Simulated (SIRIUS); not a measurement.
## LiO: 7 runs along one coordinate

System: LiO (Pm-3m, 2 atoms in the cell).
Method: Kohn-Sham DFT of a periodic cell, PBE, dojo-sr-pbe-0.4.1-standard, no spin polarisation (SIRIUS 7.10.0).

The 7 runs differ only in the geometry, by an even scaling of the cell at fixed fractional positions. The structure derives from a Materials Project entry.

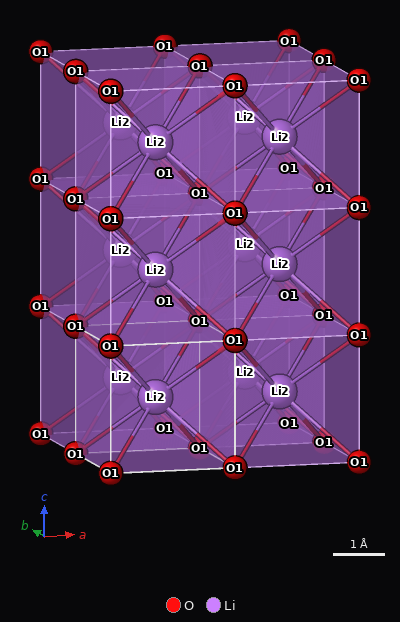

Figure 1. The structure of run 4 (polyhedral view of the cell of the calculation, repeated 2 × 2 × 3, seen slightly off an axis; polyhedra are completed across the faces of the cell; atoms are numbered from 1 in the order of the input). An atom can appear more than once, as a periodic image.

## Input of run 4
```
{
  "control": {
    "processing_unit": "cpu",
    "verbosity": 2,
    "num_bands_to_print": 11,
    "print_forces": true,
    "print_stress": true
  },
  "parameters": {
    "electronic_structure_method": "pseudopotential",
    "xc_functionals": ["XC_GGA_X_PBE", "XC_GGA_C_PBE"],
    "gk_cutoff": 9.2,
    "pw_cutoff": 18.4,
    "ngridk": [10, 10, 10],
    "shiftk": [0, 0, 0],
    "smearing": "fermi_dirac",
    "smearing_width": 0.0018374661,
    "num_bands": 11,
    "num_mag_dims": 0,
    "num_dft_iter": 100,
    "energy_tol": 1e-08,
    "density_tol": 1e-06
  },
  "iterative_solver": {
    "type": "davidson",
    "min_tolerance": 1e-09,
    "tolerance_scale": [0.1, 0.25]
  },
  "mixer": {
    "type": "anderson",
    "beta": 0.7,
    "max_history": 8
  },
  "settings": {
    "tol_ne": 1e-10,
    "pseudo_grid_cutoff": 6.5
  },
  "unit_cell": {
    "lattice_vectors": [
      [4.796353561161, 0.0, 0.0],
      [0.0, 4.796353561161, 0.0],
      [0.0, 0.0, 4.796353561161]
    ],
    "atom_coordinate_units": "lattice",
    "atom_types": ["O", "Li"],
    "atom_files": {
      "O": "O.json",
      "Li": "Li.json"
    },
    "atoms": {
      "O": [
        [0.0, 0.0, 0.0]
      ],
      "Li": [
        [0.5, 0.5, 0.5]
      ]
    }
  }
}
```

Command:
```bash
upf_to_json O.upf
upf_to_json Li.upf
OMP_NUM_THREADS=1 sirius.scf --input=sirius.json --output=out.json --task=0
```

Run 6 differs from it as follows:
```diff
-      [4.796353561161, 0.0, 0.0],
-      [0.0, 4.796353561161, 0.0],
-      [0.0, 0.0, 4.796353561161]
+      [4.859470714568, 0.0, 0.0],
+      [0.0, 4.859470714568, 0.0],
+      [0.0, 0.0, 4.859470714568]
```

## Results, with one run withheld

```tsv
run	volume per atom (Å³)	free energy per atom, from the lowest run given (meV)	pressure (GPa)
1	7.685	0.00	0.47
2	7.848	0.43	−1.36
3	8.012	2.63	−3.00
4	8.175	6.42	−4.47
5	8.339	11.62	−5.78
6	8.502	?	?
7	8.666	25.71	−8.01
```

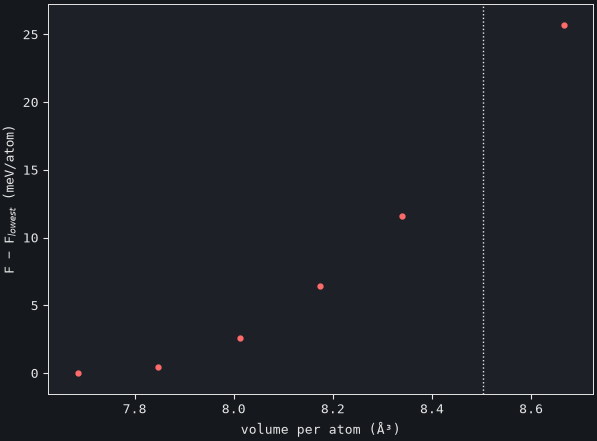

Figure 2. Free energy per atom of the runs given; the dotted line marks run 6.

Estimate the energy of run 6 from the others.

A cubic polynomial in V^(−2/3) (the Birch–Murnaghan form), fitted to the 6 runs given, misses them by at most 0.01 meV per atom. With x = V^(−2/3) − 0.24773 Å⁻², it reads F = 4.7318 − 1184.2 x + 72735 x² + 36618 x³ (meV per atom). At run 6 it gives 18.08 meV per atom, and the run itself gives 18.10. The slope of the fit gives a pressure −dF/dV of −6.92 GPa there, and the run prints −6.96 GPa. The fit has its minimum at 7.729 Å³ per atom, where V d²F/dV² gives 88.8 GPa: the bulk modulus at this level, since symmetry fixes the shape and the positions.

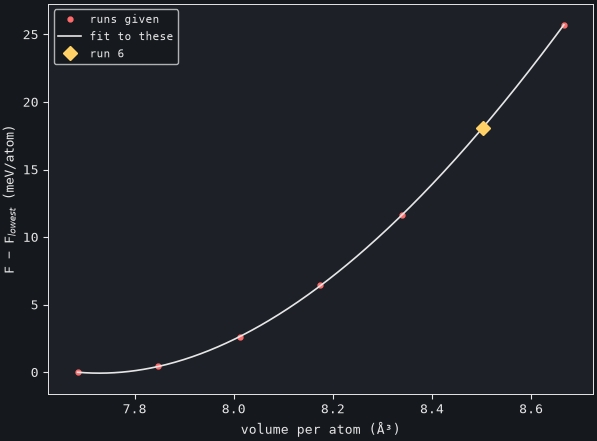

Figure 3. The fit and the withheld run.

## Some lines of the output (run 6)
```
[...]
[find] Efermi                         :       0.11374815
[find] Total energy                   :     -23.73041131 (Ha),     -47.46082262 (Ry)
[find] Free energy (E-TS)             :     -23.73096627 (Ha),     -47.46193254 (Ry)
[find] Efermi                         :       0.11402029
[find] Total energy                   :     -23.73041125 (Ha),     -47.46082250 (Ry)
[find] Free energy (E-TS)             :     -23.73096629 (Ha),     -47.46193258 (Ry)
[find] Efermi                         :       0.11398467
[find] Free energy (E-TS)             :     -23.73096629 (Ha),     -47.46193259 (Ry)
[find] Efermi                         :       0.11398548
[find] Total energy                   :     -23.73041124 (Ha),     -47.46082249 (Ry)
[find] Efermi                         :       0.11398408
[find] Total energy                   :     -23.73041124 (Ha),     -47.46082248 (Ry)
[find] Efermi                         :       0.11398366
[find] Efermi                         :       0.11398357
```

Notes: The cell holds an odd number of electrons but the run has no spin polarisation.

Timing: 7 timed runs behind this (PBE single point; inputs of 2 atoms) took 13 to 15 s of wall time each (median 13 s), on one thread of Arm Neoverse V1. The hosts were shared, so the times are rough.
